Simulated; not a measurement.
**From AlN to BP**

System: AlN (P6₃mc, 4 atoms in the cell).
Method of run A: DFT PBEsol, scalar-relativistic, plane waves, PAW, no spin polarisation.
System of run B: BP (4 atoms in the cell).

On run A: The structure was made by swapping elements on the sites of another compound; it need not be a known phase. On run B: The structure was made by swapping elements on the sites of another compound; it need not be a known phase. It belongs to a series of runs on one base structure; here: In -> B on all its sites, cell and atoms relaxed. Text and figures count atoms from 1; the logs count them from 0 in places.

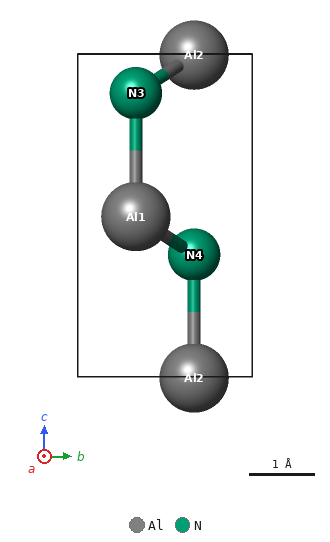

Figure 1. The structure as given in the input (ball-and-stick view of the cell of the calculation, along the a axis; atoms are numbered from 1 in the order of the input).

Input, run A:
```yaml
crystal:
  lattice:
    - [3.1138735468, 0.0, 0.0]
    - [-1.5569367734, 2.6966935957, 0.0]
    - [0.0, 0.0, 4.9831607605]
  atoms:
    - { symbol: Al, position: [0.6666666667, 0.3333333333, 0.4964886595] }
    - { symbol: Al, position: [0.3333333333, 0.6666666667, -0.0035113405] }
    - { symbol: "N", position: [0.6666666667, 0.3333333333, 0.8785123405] }
    - { symbol: "N", position: [0.3333333333, 0.6666666667, 0.3785123405] }
basis:
  ecutwfc: 420
kpoints:
  mp_grid: { grid: [12, 12, 6] }
hamiltonian:
  xc: pbesol
scf:
  occupations: { method: gaussian, width: 0.02 }
output:
  forces: true
  stress: true
  eigenvalues: true
relax:
  adjacent_minimum: "off"
  f_tol: 0.01
  max_steps: 60
  cell: { stress_tol: 0.1 }
```

Command:
```bash
dft run input.yaml --threads 1 --pin off --max-ram 2560MiB --backend cpu --events-out ev --progress --plain --runs-dir out
```

Hardware: 1 thread of Intel Xeon @ 2.50GHz (Skylake/Cascade Lake), 64 GiB of memory available, shared host.

Output, shortened to warnings, some set-up lines, iterations and results (run A):
```
Basis set: ecut = 420 eV, 809 PW (Γ), exchange–correlation on 48×48×72 points (8 copies of the dense FFT grid, shifted against one another)
Symmetry: 12 space group operations
k-points: 76 of 864 (time reversal used)
Initial density: superposition of atomic densities (neutral atoms: chi_scale 0, normalization atom), corrected by the library's trained network
[...]
SCF iter   1: F=—  HF=-1811.930527 eV  |F-HF|=—  |Δ(HF+E_count)|=         —  Δρ=1.04e-2  dr2=4.80e-2  ethr=1.77e-3  ⟨swp⟩=6.2  Hψ=6212  notcnv=0
SCF iter   2: F=—  HF=-1811.916904 eV  |F-HF|=—  |Δ(HF+E_count)|=   1.36e-2  Δρ=1.32e-3  dr2=7.82e-4  ethr=3.00e-4  ⟨swp⟩=2.9  Hψ=2278  notcnv=0
SCF iter   3: F=—  HF=-1811.916749 eV  |F-HF|=—  |Δ(HF+E_count)|=   1.55e-4  Δρ=4.82e-4  dr2=5.25e-5  ethr=4.89e-6  ⟨swp⟩=2.1  Hψ=1442  notcnv=0
SCF iter   4: F=—  HF=-1811.916630 eV  |F-HF|=—  |Δ(HF+E_count)|=   1.20e-4  Δρ=2.10e-5  dr2=7.25e-8  ethr=6.25e-10  ⟨swp⟩=4.8  Hψ=5161  notcnv=0
SCF iter   5: F=-1811.916630 eV  HF=-1811.916630 eV  |F-HF|=2.41e-10  |Δ(HF+E_count)|=   3.27e-8  Δρ=1.30e-6  dr2=2.84e-10  ethr=4.53e-10  ⟨swp⟩=2.2  Hψ=1459  notcnv=0
[... 6 lines ...]
SCF iter   4: F=—  HF=-1811.916630 eV  |F-HF|=—  |Δ(HF+E_count)|=  3.71e-11  Δρ=1.21e-6  dr2=3.16e-10  ethr=4.97e-12  ⟨swp⟩=1.0  Hψ=912  notcnv=0
SCF iter   5: F=-1811.916630 eV  HF=-1811.916630 eV  |F-HF|=2.27e-12  |Δ(HF+E_count)|=  1.59e-12  Δρ=4.81e-7  dr2=4.74e-11  ethr=1.97e-12  ⟨swp⟩=1.0  Hψ=912  notcnv=0
SCF iter   6: F=-1811.916630 eV  HF=-1811.916630 eV  |F-HF|=1.14e-12  |Δ(HF+E_count)|=  4.32e-12  Δρ=2.07e-7  dr2=9.09e-12  ethr=1.00e-12  ⟨swp⟩=2.0  Hψ=2736  notcnv=0
SCF 2 converged in 6 iterations: F = -1811.916630 eV  dr2 = 9.09e-12
relax step   2: F+E_penalty+E_count = -1811.91662959 eV  Δ(F+E_penalty+E_count) = +4.547e-13 eV  max|allowed force component| = 1.157e-3 eV/Å  Δτ_max = 0.0000 Å  P = +0.004 …
basis re-selected at this cell: Δ(F+E_penalty+E_count) = +4.547e-13 eV, ΔP = +0.000 GPa vs the last step (what re-selecting the basis moved, of the pressure what is left beyond the Pulay correction that the steps carried, after the strain that the cell walked since its last selection, with what the …
SCF converged after 6 iterations
Free energy (F): -1811.916630 eV
Harris-Foulkes:  -1811.916630 eV  (|F-HF|=1.14e-12)
Internal energy: -1811.916630 eV  (E = F + TS)
E sigma→0 (E₀):  -1811.916630 eV
Fermi energy:    9.089056 eV
--- Per-component energies (eV) ---
  E_band       = 28.525689
  E_kinetic    = 317.501006
  E_local      = -446.169080  (includes V_loc(G=0)·N_el)
  E_nonlocal   = 111.267645
  E_hartree    = 153.721723
  E_xc         = -201.379877
  E_vxc        = -214.928058  (∫ρ·V_xc dr)
  E_paw        = -1155.479218  (= ΣΔE_a)
  E_vpaw       = -46.589485  (= ΣTr[D̂ρ^β])
  E_aug_tail   = 0.000188  (compensation charges beyond the density's cutoff)
  E_ewald      = -591.473493
  E_core_change = 0.094476  (= ΣΔE_core)
  E_smearing   = -0.000000  (= −TS)
  E_closure    = -0.000000  (closes the sum)
  Σ components = -1811.916630   (vs F -1811.916630, Δ=0.00e0)
--- Forces (eV/Å), atoms counted from 1 ---
  atom   1  Al    -0.00000000     0.00000000     0.00115962
  atom   2  Al     0.00000000    -0.00000000     0.00115962
  atom   3  N      0.00000000    -0.00000000    -0.00115402
  atom   4  N     -0.00000000     0.00000000    -0.00115402
  max |Σ_I F_I| component: 1.12e-5 eV/Å
--- Stress (GPa, compression-positive) ---
       -0.000951       0.000000       0.000000
        0.000000      -0.000951       0.000000
        0.000000       0.000000       0.014976
  P = ⅓ Tr σ = 0.0044 GPa (0.044 kbar)
--- Relaxed structure (1 steps of the walk, 1 accepted, 1 SCFs on fresh bases) ---
  F+E_penalty+E_count = -1811.91662959 eV   max|allowed force component| = 1.157e-3 eV/Å   (the final SCF, on the basis selected at the relaxed cell)
  cell:  # Å, volume = 41.8444 Å³
    - [3.1138735467993346, 0.0, 0.0]
    - [-1.5569367733996673, 2.696693595700576, 0.0]
    - [0.0, 0.0, 4.9831607605]
  atoms:
    - { symbol: Al, position: [0.6666666666666665, 0.33333333333333326, 0.4964886595] }
    - { symbol: Al, position: [0.33333333333333326, 0.6666666666666665, -0.0035113405] }
[...]
```

For run B the input was changed thus:
```diff
-    - [3.1138735468, 0.0, 0.0]
-    - [-1.5569367734, 2.6966935957, 0.0]
-    - [0.0, 0.0, 4.9831607605]
+    - [3.1818892141, 0.0, 0.0]
+    - [-1.590944607, 2.7555968915, 0.0]
+    - [0.0, 0.0, 5.2711317607]
-    - { symbol: Al, position: [0.6666666667, 0.3333333333, 0.4964886595] }
-    - { symbol: Al, position: [0.3333333333, 0.6666666667, -0.0035113405] }
-    - { symbol: "N", position: [0.6666666667, 0.3333333333, 0.8785123405] }
-    - { symbol: "N", position: [0.3333333333, 0.6666666667, 0.3785123405] }
+    - { symbol: B, position: [0.6666666667, 0.3333333333, 0.5003108341] }
+    - { symbol: B, position: [0.3333333333, 0.6666666667, 0.0003108341] }
+    - { symbol: P, position: [0.6666666667, 0.3333333333, 0.8746901659] }
+    - { symbol: P, position: [0.3333333333, 0.6666666667, 0.3746901659] }
```

What does this change do to the results?

The total energies belong to different systems, so their difference says nothing on which is more stable or more accurate. The gap on the mesh goes from 4.09 to 0.83 eV. The volume per atom goes from 10.46 to 11.55 Å³. The SCF takes 16 iterations over all geometry steps against 12. On the same kind of shared host run B took about 2.1 times as long.

Output, shortened to warnings, some set-up lines, iterations and results (run B):
```
Basis set: ecut = 420 eV, 893 PW (Γ), exchange–correlation on 48×48×72 points (8 copies of the dense FFT grid, shifted against one another)
Symmetry: 12 space group operations
k-points: 76 of 864 (time reversal used)
Initial density: superposition of atomic densities (neutral atoms: chi_scale 0, normalization atom), corrected by the library's trained network
[...]
SCF iter   1: F=—  HF=-1787.143469 eV  |F-HF|=—  |Δ(HF+E_count)|=         —  Δρ=4.37e-3  dr2=1.01e-2  ethr=1.77e-3  ⟨swp⟩=6.4  Hψ=6743  notcnv=0
SCF iter   2: F=—  HF=-1787.141123 eV  |F-HF|=—  |Δ(HF+E_count)|=   2.35e-3  Δρ=1.49e-3  dr2=9.93e-4  ethr=6.32e-5  ⟨swp⟩=3.0  Hψ=2406  notcnv=0
SCF iter   3: F=—  HF=-1787.140907 eV  |F-HF|=—  |Δ(HF+E_count)|=   2.16e-4  Δρ=4.71e-4  dr2=9.10e-5  ethr=6.21e-6  ⟨swp⟩=2.8  Hψ=1575  notcnv=0
SCF iter   4: F=—  HF=-1787.140902 eV  |F-HF|=—  |Δ(HF+E_count)|=   5.08e-6  Δρ=1.21e-4  dr2=2.82e-6  ethr=5.69e-7  ⟨swp⟩=2.7  Hψ=1535  notcnv=0
SCF iter   5: F=—  HF=-1787.140903 eV  |F-HF|=—  |Δ(HF+E_count)|=   1.91e-6  Δρ=2.04e-5  dr2=2.20e-7  ethr=1.76e-8  ⟨swp⟩=2.8  Hψ=1607  notcnv=0
[... 14 lines ...]
SCF iter   2: F=—  HF=-1787.141019 eV  |F-HF|=—  |Δ(HF+E_count)|=   3.59e-6  Δρ=4.37e-6  dr2=2.61e-9  ethr=1.05e-10  ⟨swp⟩=2.5  Hψ=1616  notcnv=0
SCF iter   3: F=—  HF=-1787.141019 eV  |F-HF|=—  |Δ(HF+E_count)|=   1.29e-9  Δρ=1.23e-6  dr2=2.87e-10  ethr=1.63e-11  ⟨swp⟩=1.3  Hψ=1050  notcnv=0
SCF iter   4: F=-1787.141019 eV  HF=-1787.141019 eV  |F-HF|=4.55e-13  |Δ(HF+E_count)|=  8.23e-11  Δρ=1.02e-7  dr2=3.98e-12  ethr=1.00e-12  ⟨swp⟩=4.9  Hψ=3992  notcnv=0
SCF 4 converged in 4 iterations: F = -1787.141019 eV  dr2 = 3.98e-12
relax step   4: F+E_penalty+E_count = -1787.14101896 eV  Δ(F+E_penalty+E_count) = +2.779e-5 eV  max|allowed force component| = 1.958e-3 eV/Å  Δτ_max = 0.0000 Å  P = -0.060 …
basis re-selected at this cell: Δ(F+E_penalty+E_count) = +2.779e-5 eV, ΔP = -0.000 GPa vs the last step (what re-selecting the basis moved, of the pressure what is left beyond the Pulay correction that the steps carried, after the strain that the cell walked since its last selection, with what the …
SCF converged after 4 iterations
Free energy (F): -1787.141019 eV
Harris-Foulkes:  -1787.141019 eV  (|F-HF|=4.55e-13)
Internal energy: -1787.141019 eV  (E = F + TS)
E sigma→0 (E₀):  -1787.141019 eV
Fermi energy:    10.111665 eV
--- Per-component energies (eV) ---
  E_band       = 45.183414
  E_kinetic    = 243.926887
  E_local      = -134.999474  (includes V_loc(G=0)·N_el)
  E_nonlocal   = 90.553223
  E_hartree    = 33.832685
  E_xc         = -188.771334
  E_vxc        = -201.220450  (∫ρ·V_xc dr)
  E_paw        = -1259.293793  (= ΣΔE_a)
  E_vpaw       = -20.742137  (= ΣTr[D̂ρ^β])
  E_aug_tail   = 0.000000  (compensation charges beyond the density's cutoff)
  E_ewald      = -572.510828
  E_core_change = 0.121614  (= ΣΔE_core)
  E_smearing   = -0.000000  (= −TS)
  E_closure    = 0.000000  (closes the sum)
  Σ components = -1787.141019   (vs F -1787.141019, Δ=0.00e0)
--- Forces (eV/Å), atoms counted from 1 ---
  atom   1  B     -0.00000000    -0.00000000    -0.00195782
  atom   2  B      0.00000000     0.00000000    -0.00195782
  atom   3  P     -0.00000000    -0.00000000     0.00195804
  atom   4  P      0.00000000     0.00000000     0.00195804
  max |Σ_I F_I| component: 4.44e-7 eV/Å
--- Stress (GPa, compression-positive) ---
       -0.061961       0.000000      -0.000000
        0.000000      -0.061961       0.000000
       -0.000000       0.000000      -0.056123
  P = ⅓ Tr σ = -0.0600 GPa (-0.600 kbar)
--- Relaxed structure (3 steps of the walk, 3 accepted, 1 SCFs on fresh bases) ---
  F+E_penalty+E_count = -1787.14101896 eV   max|allowed force component| = 1.958e-3 eV/Å   (the final SCF, on the basis selected at the relaxed cell)
  cell:  # Å, volume = 46.1874 Å³
    - [3.179674045098888, -2.8847345826420635e-11, 2.9527532119246654e-21]
    - [-1.5898370225244614, 2.753678498824087, -1.4763766059402669e-21]
    - [4.891544044883033e-21, -2.109848523217292e-33, 5.275065774205688]
  atoms:
    - { symbol: B, position: [0.6666666666666665, 0.3333333333333333, 0.5004617048384186] }
[...]
```

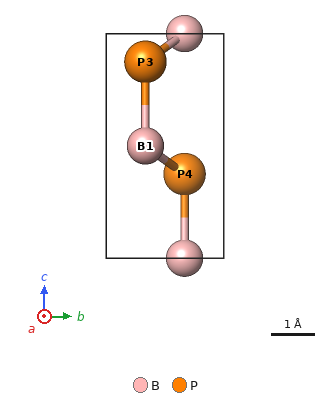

Figure 2. The input structure of run B (ball-and-stick view of the cell of the calculation, along the a axis; atoms are numbered from 1 in the order of the input).

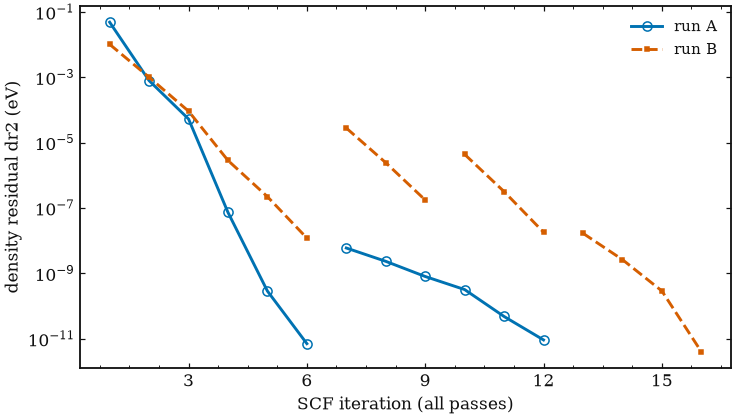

Figure 3. Convergence of the two runs: density residual dr2 against the SCF iteration. A break in a curve parts two SCF passes. Run A takes 12 iterations in all, and run B takes 16.

The two runs side by side:

| quantity | run A | run B |
| --- | --- | --- |
| outcome | converged | converged |
| free energy per atom (eV) | −452.9792 | −446.7853 |
| gap on the mesh (eV) | 4.09 | 0.83 |
| pressure (GPa) | 0.00 | −0.06 |
| volume per atom (Å³) | 10.46 | 11.55 |
| largest force (eV/Å) | 0.001 | 0.002 |
| SCF iterations | 12 | 16 |
| irreducible k-points | 76 | 76 |
| wall time (shared host) | 8.2 s | 17 s |
